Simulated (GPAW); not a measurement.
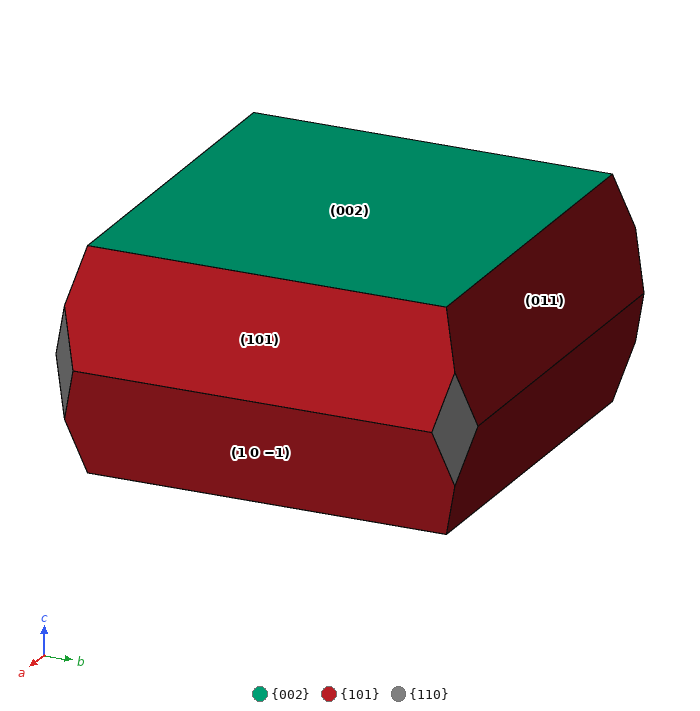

Zr2Au, space group I4/mmm (No. 139), a = 3.272 Å, b = 3.272 Å, c = 11.500 Å, α = 90.00°, β = 90.00°, γ = 90.00°. The shape was computed with the Donnay–Harker form of the Bravais–Friedel law: planes with larger spacing d grow more slowly and so show as larger faces; centring, glide planes and screw axes halve or divide d. Source: an entry of the Crystallography Open Database, as set up for an electronic-structure calculation. Forms under 0.4 % of the area are left out.

### Why is the form written {002} rather than {001}?

The reflection 001 is extinguished by the lattice centring of I4/mmm: equivalent layers repeat every d/2 = 5.750 Å, and the rule uses that shorter spacing.

### Which form makes up most of the surface, and how much?

{101}, with 8 faces and about 56 % of the area; its spacing is d = 3.147 Å.

### List the forms with their spacings and shares.

```csv
form,faces,d (Å),share of area (%)
{101},8,3.147,56.4
{002},2,5.750,42.0
{110},4,2.314,1.6
```

The PBE single point behind this (3 atoms in its input) took 6.2 min of wall time on one thread of Arm Neoverse V2. The host was shared, so the time is rough.
